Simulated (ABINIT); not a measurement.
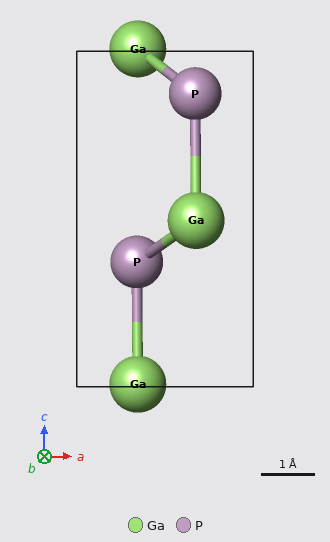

**Figure 1.** The input geometry (ball-and-stick view of the cell of the calculation, along the b axis). Near neighbours in the crystal (not all of them lie inside the picture): Ga has 4 P at 2.31 to 2.41 Å; P has 4 Ga at 2.31 to 2.41 Å.

# Single-point calculation of GaP

- system: GaP (P1, 4 atoms in the cell)
- method: Kohn-Sham DFT of a periodic cell, RPBE, SPMS NC PBE v1.0, no spin polarisation (ABINIT 10.8.3)

The structure derives from a Materials Project entry.

The input
```
pp_dirpath "./"
pseudos "31_Ga_13_1.9_2.4_pbe_n_v1.0.psp8, 15_P_5_1.8_1.9_pbe_n_v1.0.psp8"

acell 3*1.0 Angstrom
rprim
     3.8417188846     0.0000000000     0.0000000000
    -1.9208594423     3.3270261483     0.0000000000
     0.0000000000     0.0000000000     6.3329327300
ntypat 2
znucl 31 15
natom 4
typat 1 1 2 2
xred
     0.3456810000     0.6847050000     0.0072180000
     0.6765810000     0.3358070000     0.4955080000
     0.3396890000     0.6664860000     0.3719340000
     0.6711930000     0.3312410000     0.8740070000
chkprim 0
chksymtnons 0
tolsym 1.0e-6

ecut 35.0

kptopt 1
ngkpt 5 5 2
nshiftk 1
shiftk 0.0 0.0 0.0

ixc 15

nband 26
occopt 3
tsmear 0.1 eV

nstep 100
tolvrs 1.0e-10

iomode 3
prtwf 0
prtden 0
prteig 0
prtebands 0
```

Run on 1 thread of Arm Neoverse V1, 24 GiB of memory available, shared host.

Run as:
```bash
abinit run.abi > log 2>&1
```

The program's output
```
.Version 10.8.3 of ABINIT
 Symmetries : space group P1 (#  1); Bravais aP (primitive triclinic)
================================================================================
 Values of the parameters that define the memory need of the present run
     intxc =       0    ionmov =       0      iscf =       7    lmnmax =       6
     lnmax =       6     mgfft =      64  mpssoang =       3    mqgrid =    3188
     natom =       4  nloc_mem =       1    nspden =       1   nspinor =       1
    nsppol =       1      nsym =       1    n1xccc =    2501    ntypat =       2
    occopt =       3   xclevel =       2
       mpw =        5417          nfft =      102400          nkpt =          26
================================================================================
================================================================================

--------------------------------------------------------------------------------
------------- Echo of variables that govern the present computation ------------
--------------------------------------------------------------------------------
 -outvars: echo values of preprocessed input variables --------
            acell      1.8897261259E+00  1.8897261259E+00  1.8897261259E+00 Bohr
              amu      6.97230000E+01  3.09737620E+01
          chkprim           0
      chksymtnons           0
             ecut      3.50000000E+01 Hartree
              ixc          15
         kptrlatt        5    0    0      0    5    0      0    0    2
          kptrlen      2.39350169E+01
            natom           4
            nband          26
            ngfft          40      40      64
             nkpt          26
            nstep         100
             nsym           1
           ntypat           2
           occopt           3
           prtden           0
        prtebands           0
           prteig           0
            prtwf           0
            rprim      3.8417188846E+00  0.0000000000E+00  0.0000000000E+00
                      -1.9208594423E+00  3.3270261483E+00  0.0000000000E+00
                       0.0000000000E+00  0.0000000000E+00  6.3329327300E+00
          spgroup           1
           tolsym      1.00000000E-06
           tolvrs      1.00000000E-10
           tsmear      3.67493222E-03 Hartree
            typat      1  1  2  2
           xangst      1.2787161307E-02  2.2780314389E+00  4.5711108445E-02
                       1.9541959579E+00  1.1172386698E+00  3.1380188312E+00
                       2.4763719930E-02  2.2174163495E+00  2.3554330020E+00
                       1.9422674208E+00  1.1020474684E+00  5.5350275365E+00
            xcart      2.4164232799E-02  4.3048555257E+00  8.6381475873E-02
                       3.6928951568E+00  2.1112751032E+00  5.9299961689E+00
                       4.6796648527E-02  4.1903096076E+00  4.4511232817E+00
                       3.6703534886E+00  2.0825678930E+00  1.0459686143E+01
             xred      3.4568100000E-01  6.8470500000E-01  7.2180000000E-03
                       6.7658100000E-01  3.3580700000E-01  4.9550800000E-01
                       3.3968900000E-01  6.6648600000E-01  3.7193400000E-01
                       6.7119300000E-01  3.3124100000E-01  8.7400700000E-01
            znucl       31.00000   15.00000

================================================================================

 chkinp: Checking input parameters for consistency.

================================================================================
== DATASET  1 ==================================================================

--- !DatasetInfo
iteration_state: {dtset: 1, }
dimensions: {natom: 4, nkpt: 26, mband: 26, nsppol: 1, nspinor: 1, nspden: 1, mpw: 5417, }
cutoff_energies: {ecut:  35.0, pawecutdg:  -1.0, }
electrons: {nelect:   3.60000000E+01, charge:   0.00000000E+00, occopt:   3.00000000E+00, tsmear:   3.67493222E-03, }
meta: {optdriver: 0, ionmov: 0, optcell: 0, iscf: 7, paral_kgb: 0, }
...

 Exchange-correlation functional for the present dataset will be:
  GGA: RPBE functional - ixc=15
  Hammer, L. B. Hansen, and J. K. Norskov, PRB 59, 7413 (1999)

 Real(R)+Recip(G) space primitive vectors, cartesian coordinates (Bohr,Bohr^-1):
 R(1)=  7.2597965  0.0000000  0.0000000  G(1)=  0.1377449  0.0795271  0.0000000
 R(2)= -3.6298983  6.2871682  0.0000000  G(2)=  0.0000000  0.1590541  0.0000000
 R(3)=  0.0000000  0.0000000 11.9675084  G(3)=  0.0000000  0.0000000  0.0835596
 Unit cell volume ucvol=  5.4623972E+02 bohr^3
 Angles (23,13,12)=  9.00000000E+01  9.00000000E+01  1.20000000E+02 degrees

 getcut: wavevector=  0.0000  0.0000  0.0000  ngfft=  40  40  64
         ecut(hartree)=     35.000   => boxcut(ratio)=   2.00806

--- Pseudopotential description ------------------------------------------------
- pspini: atom type   1  psp file is ./31_Ga_13_1.9_2.4_pbe_n_v1.0.psp8
    8   11    2    4       600   0.00000      pspcod,pspxc,lmax,lloc,mmax,r2well
    5.99000000000000    5.00000000000000    0.00000000000000   rchrg,fchrg,qchrg
     nproj     2     2     2
     extension_switch     1

- pspini: atom type   2  psp file is ./15_P_5_1.8_1.9_pbe_n_v1.0.psp8
    8   11    2    4       600   0.00000      pspcod,pspxc,lmax,lloc,mmax,r2well
    5.99000000000000    5.00000000000000    0.00000000000000   rchrg,fchrg,qchrg
     nproj     2     2     2
     extension_switch     1

   2.86447456E+03                                ecore*ucvol(ha*bohr**3)
--------------------------------------------------------------------------------

================================================================================

--- !BeginCycle
iteration_state: {dtset: 1, }
solver: {iscf: 7, nstep: 100, nline: 4, wfoptalg: 0, }
tolerances: {tolvrs: 1.00E-10, }
...

     iter   Etot(hartree)      deltaE(h)  residm     vres2
 ETOT  1  -159.85476815340    -1.599E+02 4.485E-01 6.105E+02
 ETOT  2  -161.57003959212    -1.715E+00 2.632E-02 5.391E+02
 ETOT  3  -161.66327781200    -9.324E-02 1.091E-02 5.749E+01
 ETOT  4  -161.67359311633    -1.032E-02 8.052E-03 1.570E+00
 ETOT  5  -161.67382388950    -2.308E-04 1.190E-03 4.718E-02
 ETOT  6  -161.67382638912    -2.500E-06 2.456E-03 1.008E-02
 ETOT  7  -161.67382796168    -1.573E-06 2.739E-04 3.761E-04
 ETOT  8  -161.67382799664    -3.495E-08 2.564E-04 6.048E-05
 ETOT  9  -161.67382800251    -5.870E-09 2.558E-04 2.107E-06
 ETOT 10  -161.67382800264    -1.338E-10 2.146E-04 3.715E-07
 ETOT 11  -161.67382800266    -1.822E-11 2.019E-04 3.651E-08
 ETOT 12  -161.67382800266    -1.165E-12 1.551E-04 7.556E-09
 ETOT 13  -161.67382800266    -1.648E-12 1.396E-04 8.506E-10
 ETOT 14  -161.67382800266     2.785E-12 1.005E-04 1.191E-10
 ETOT 15  -161.67382800266    -1.961E-12 8.790E-05 1.842E-12

 At SCF step   15       vres2   =  1.84E-12 < tolvrs=  1.00E-10 =>converged.

 Cartesian components of stress tensor (hartree/bohr^3)
  sigma(1 1)= -1.47119578E-04  sigma(3 2)=  3.17138996E-05
  sigma(2 2)= -1.97216388E-04  sigma(3 1)=  4.80259743E-07
  sigma(3 3)= -1.87511536E-04  sigma(2 1)= -6.89269517E-06

--- !ResultsGS
iteration_state: {dtset: 1, }
comment   : Summary of ground state results
lattice_vectors:
- [  7.2597965,   0.0000000,   0.0000000, ]
- [ -3.6298983,   6.2871682,   0.0000000, ]
- [  0.0000000,   0.0000000,  11.9675084, ]
lattice_lengths: [   7.25980,    7.25980,   11.96751, ]
lattice_angles: [ 90.000,  90.000, 120.000, ] # degrees, (23, 13, 12)
lattice_volume:   5.4623972E+02
convergence: {deltae: -1.961E-12, res2:  1.842E-12, residm:  8.790E-05, diffor: null, }
etotal    :  -1.61673828E+02
entropy   :   0.00000000E+00
fermie    :   1.75456654E-01
cartesian_stress_tensor: # hartree/bohr^3
- [ -1.47119578E-04,  -6.89269517E-06,   4.80259743E-07, ]
- [ -6.89269517E-06,  -1.97216388E-04,   3.17138996E-05, ]
- [  4.80259743E-07,   3.17138996E-05,  -1.87511536E-04, ]
pressure_GPa:   5.2158E+00
xred      :
- [  3.4568E-01,   6.8470E-01,   7.2180E-03, Ga]
- [  6.7658E-01,   3.3581E-01,   4.9551E-01, Ga]
- [  3.3969E-01,   6.6649E-01,   3.7193E-01,  P]
- [  6.7119E-01,   3.3124E-01,   8.7401E-01,  P]
cartesian_forces: # hartree/bohr
- [  1.23757778E-03,  -1.30192008E-02,  -1.38627419E-02, ]
- [ -1.72159245E-03,  -2.29336205E-03,   7.82062229E-03, ]
- [  1.59143371E-03,   2.26271564E-03,   7.45504342E-03, ]
- [ -1.10741904E-03,   1.30498472E-02,  -1.41292376E-03, ]
force_length_stats: {min:   7.95174294E-03, max:   1.90579852E-02, mean:   1.21280679E-02, }
...

 Integrated electronic density in atomic spheres:
 ------------------------------------------------
 Atom  Sphere_radius  Integrated_density
    1        2.00000         10.82673711
    2        2.00000         10.81644247
    3        2.00000          2.83927787
    4        2.00000          2.80899653
================================================================================

 ----iterations are completed or convergence reached----

 Mean square residual over all n,k,spin=   17.180E-08; max=  87.896E-06
 reduced coordinates (array xred) for    4 atoms
       0.345681000000      0.684705000000      0.007218000000
       0.676581000000      0.335807000000      0.495508000000
       0.339689000000      0.666486000000      0.371934000000
       0.671193000000      0.331241000000      0.874007000000
 rms dE/dt=  7.0690E-02; max dE/dt=  1.6593E-01; dE/dt below (all hartree)
    1      -0.008984117203      0.086346960157      0.165934173435
    2       0.012498856606      0.008170320776     -0.093561670852
    3      -0.011553039268     -0.008448558248     -0.089186602684
    4       0.008040082617     -0.086065629981      0.016940869324

 cartesian coordinates (angstrom) at end:
    1      0.01278716130739     2.27803143887175     0.04571110844514
    2      1.95419595792112     1.11723866978218     3.13801883117684
    3      0.02476371993013     2.21741634947587     2.35543300199982
    4      1.94226742078443     1.10204746838904     5.53502753654911

 cartesian forces (hartree/bohr) at end:
    1      0.00123757777999    -0.01301920077348    -0.01386274194424
    2     -0.00172159244975    -0.00229336205470     0.00782062228556
    3      0.00159143371099     0.00226271564121     0.00745504341904
    4     -0.00110741904123     0.01304984718698    -0.00141292376035
 frms,max,avg= 7.4685105E-03 1.3862742E-02  -6.139E-08 -1.584E-07 -2.648E-06 h/b

 cartesian forces (eV/Angstrom) at end:
    1      0.06363880815297    -0.66947422111581    -0.71285085214711
    2     -0.08852784317764    -0.11792941840455     0.40215256714743
    3      0.08183481172623     0.11635351646070     0.38335374599256
    4     -0.05694577670156     0.67105012305966    -0.07265546099288
 frms,max,avg= 3.8404625E-01 7.1285085E-01  -3.157E-06 -8.146E-06 -1.362E-04 e/A
 length scales=  1.889726125908  1.889726125908  1.889726125908 bohr
              =  1.000000000000  1.000000000000  1.000000000000 angstroms
 Fermi (or HOMO) energy (hartree) =   0.17546   Average Vxc (hartree)=  -0.35561
 Eigenvalues (hartree) for nkpt=  26  k points:
 kpt#   1, nband= 26, wtk=  0.02000, kpt=  0.0000  0.0000  0.0000 (reduced coord)
  -0.39994   -0.39823   -0.39811   -0.39545   -0.39497   -0.39495   -0.39322   -0.39232
  -0.39021   -0.39010   -0.31549   -0.23974   -0.10083    0.09851    0.10290    0.13719
   0.14579    0.15119    0.20102    0.21925    0.28091    0.28544    0.29871    0.34836
   0.35606    0.43593
      occupation numbers for kpt#   1
   2.00000    2.00000    2.00000    2.00000    2.00000    2.00000    2.00000    2.00000
   2.00000    2.00000    2.00000    2.00000    2.00000    2.00000    2.00000    1.99994
   1.99938    1.99729    0.00191    0.00001    0.00000    0.00000    0.00000    0.00000
   0.00000    0.00000
 prteigrs : prtvol=0 or 1, do not print more k-points.

--- !EnergyTerms
iteration_state     : {dtset: 1, }
comment             : Components of total free energy in Hartree
kinetic             :  1.19800542217386E+02
hartree             :  4.88938529669393E+01
xc                  : -4.36725376848807E+01
Ewald energy        : -9.63401789354885E+01
psp_core            :  5.24398807881766E+00
local_psp           : -1.18489921049881E+02
non_local_psp       : -7.71095691658364E+01
internal            : -1.61673823572944E+02
'-kT*entropy'       : -4.42971858667451E-06
total_energy        : -1.61673828002663E+02
total_energy_eV     : -4.39936897964675E+03
band_energy         : -8.58784660795454E+00
...

 Cartesian components of stress tensor (hartree/bohr^3)
  sigma(1 1)= -1.47119578E-04  sigma(3 2)=  3.17138996E-05
  sigma(2 2)= -1.97216388E-04  sigma(3 1)=  4.80259743E-07
  sigma(3 3)= -1.87511536E-04  sigma(2 1)= -6.89269517E-06

-Cartesian components of stress tensor (GPa)         [Pressure=  5.2158E+00 GPa]
- sigma(1 1)= -4.32840743E+00  sigma(3 2)=  9.33055139E-01
- sigma(2 2)= -5.80230646E+00  sigma(3 1)=  1.41297295E-02
- sigma(3 3)= -5.51677986E+00  sigma(2 1)= -2.02790093E-01

== END DATASET(S) ==============================================================
================================================================================

 -outvars: echo values of variables after computation  --------
            acell      1.8897261259E+00  1.8897261259E+00  1.8897261259E+00 Bohr
           etotal     -1.6167382800E+02
            fcart      1.2375777800E-03 -1.3019200773E-02 -1.3862741944E-02
                      -1.7215924497E-03 -2.2933620547E-03  7.8206222856E-03
                       1.5914337110E-03  2.2627156412E-03  7.4550434190E-03
                      -1.1074190412E-03  1.3049847187E-02 -1.4129237603E-03
            rprim      3.8417188846E+00  0.0000000000E+00  0.0000000000E+00
                      -1.9208594423E+00  3.3270261483E+00  0.0000000000E+00
                       0.0000000000E+00  0.0000000000E+00  6.3329327300E+00
           strten     -1.4711957830E-04 -1.9721638804E-04 -1.8751153633E-04
                       3.1713899571E-05  4.8025974252E-07 -6.8926951666E-06
           xangst      1.2787161307E-02  2.2780314389E+00  4.5711108445E-02
                       1.9541959579E+00  1.1172386698E+00  3.1380188312E+00
                       2.4763719930E-02  2.2174163495E+00  2.3554330020E+00
                       1.9422674208E+00  1.1020474684E+00  5.5350275365E+00
             xred      3.4568100000E-01  6.8470500000E-01  7.2180000000E-03
                       6.7658100000E-01  3.3580700000E-01  4.9550800000E-01
                       3.3968900000E-01  6.6648600000E-01  3.7193400000E-01
                       6.7119300000E-01  3.3124100000E-01  8.7400700000E-01
 Calculation completed.
```

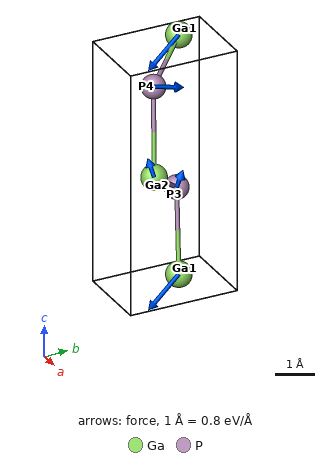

**Figure 2.** Forces on the atoms as blue arrows (ball-and-stick view of the cell of the calculation, seen slightly off an axis; atoms are numbered from 1 in the order of the input). The largest act on Ga1 (0.98 eV/Å); P4 (0.68 eV/Å); Ga2 (0.43 eV/Å); P3 (0.41 eV/Å). The geometry is not a stationary point of this energy.

Key numbers

- outcome: converged
- space group (tolerance 0.01 Å): P1 (1)
- electrons treated: 36
- free energy: −4399.3690 eV
- Fermi energy: 4.774 eV
- gap on the k-point mesh: 1.36 eV
- pressure: 5.22 GPa
- largest force (length of the vector): 0.980 eV/Å
- wall time: 2.9 min
- peak memory: 0.13 GiB

Remarks

The cell is under a pressure of 5.2 GPa at this level, so it is not at its equilibrium volume.
